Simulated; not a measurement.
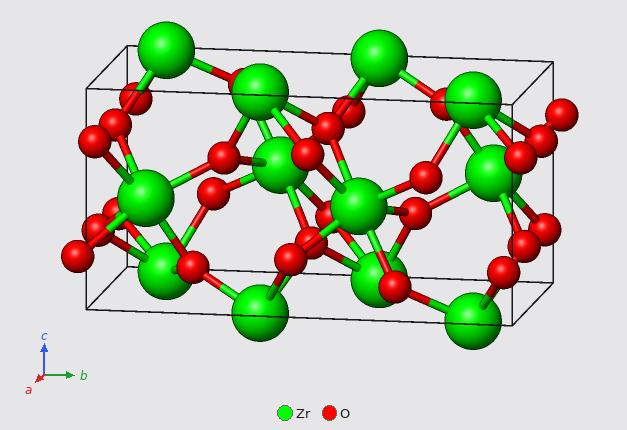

The image is a ball-and-stick drawing of a crystal, viewed slightly off an axis. The conventional unit cell is drawn as a box.

The cell is given by a = 5.141 Å, b = 10.179 Å, c = 5.295 Å, α = 90.00°, β = 90.00°, γ = 90.00°.

Bonding distances used: O–Zr up to 2.67 Å (cut-off distances).

The composition is ZrO₂.

**What surrounds each Zr atom?**

Seven O at about 2.1 to 2.3 Å. Some metal-metal contacts may not be counted.

**What extended units do the bonds make?**

The bonds build a three-dimensional framework.

Starting structure: a structure listed in the Materials Project. It was relaxed at fixed volume with DFT LDA, scalar-relativistic, plane waves, PAW.

At this level of theory the run's own cell isn't at rest (stretched, at -12 GPa), so its distances can differ from those at equilibrium, the more so the softer the solid.

Cost: the LDA fixed-volume relaxation behind this (24 atoms in its input) needed 2 min on 4 threads of virtual AMD Turin (Zen 5), with a peak memory of 1.8 GiB. The host was shared, and the program was a development build.
